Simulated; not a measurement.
Cell and atoms:

```cif
data_structure
_symmetry_space_group_name_H-M 'P 1'
_symmetry_Int_Tables_number 1
_cell_length_a 3.1434
_cell_length_b 3.1434
_cell_length_c 5.3986
_cell_angle_alpha 90.000
_cell_angle_beta 90.000
_cell_angle_gamma 120.000
_cell_volume 46.20
loop_
_atom_site_label
_atom_site_type_symbol
_atom_site_fract_x
_atom_site_fract_y
_atom_site_fract_z
_atom_site_occupancy
Al1 Al 0.00000 0.00000 0.99621 1
Ga1 Ga 0.66667 0.33333 0.49452 1
N1 N 0.66667 0.33333 0.11479 1
N2 N 0.00000 0.00000 0.63089 1
```

### What does this file describe?

Formula: AlGaN$_{2}$. The space group is P3m1 (No. 156); the lattice is primitive hexagonal. It has 4 atoms to the cell (1 Al, 1 Ga, 2 N). The neighbours of Al are four N in a tetrahedral arrangement at 1.92 to 1.97 Å. Each Ga atom is coordinated by four N in a tetrahedral arrangement at 1.96 to 2.05 Å. N takes two kinds of site: 1c with three Al and one Ga in a distorted tetrahedral arrangement (1.92 Å to Al, 2.05 Å to Ga); 1a with three Ga and one Al in a tetrahedral arrangement (1.96 Å to Ga, 1.97 Å to Al). The bonds build a three-dimensional framework.

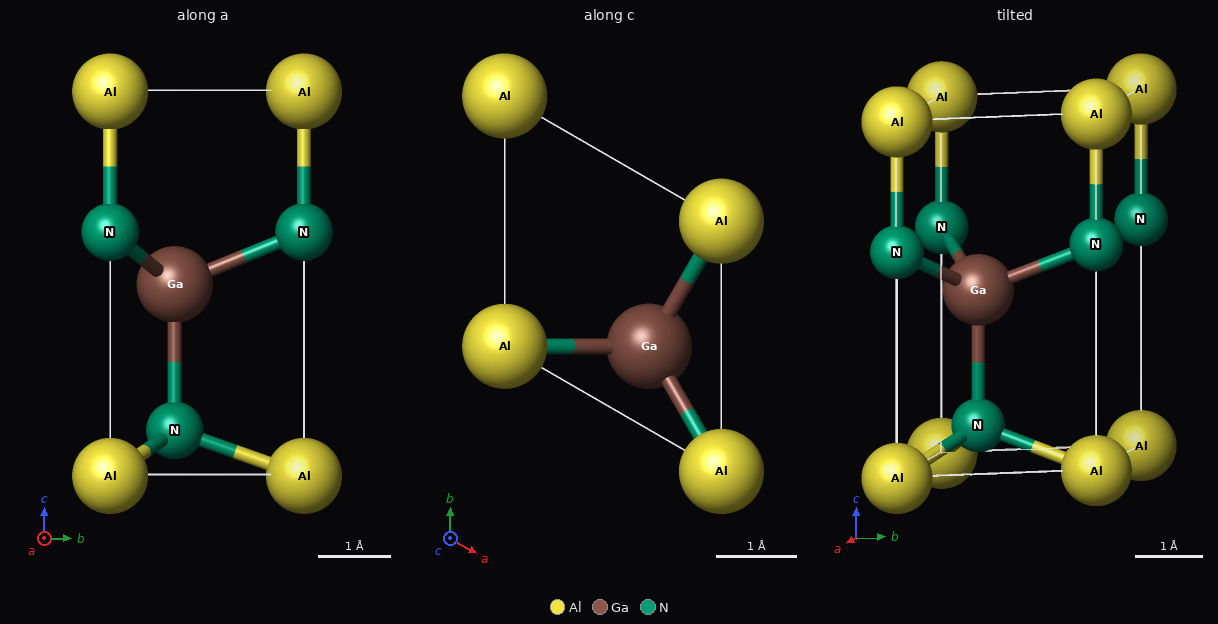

A ball-and-stick picture of a crystal structure, seen along the a axis, along the c axis and slightly off an axis. The box is the conventional unit cell; atoms on or close to its faces, edges and corners are drawn wherever they repeat. Colours: aluminium yellow, gallium brown, nitrogen teal.

The cell started as a structure listed in the Materials Project. Later steps of the study changed the cell or its atoms. The atoms were relaxed in a fixed cell with the program, DFT r2SCAN, scalar-relativistic, plane waves, PAW.

At this level of theory the run's own cell isn't at rest (stretched, at -10 GPa), so its distances can differ from those at equilibrium, the more so the softer the solid.

The r2SCAN relaxation behind this (4 atoms in its input) took 1.8 min (wall time) on one thread of Intel Xeon at 2.5 GHz (Skylake/Cascade Lake), with a peak memory of 0.55 GiB. Launch command: `dft run input.yaml --threads 1 --pin off --max-ram 2560MiB --backend cpu --events-out ev --progress --plain --runs-dir out`. The host was shared with other jobs. The program was a development build.
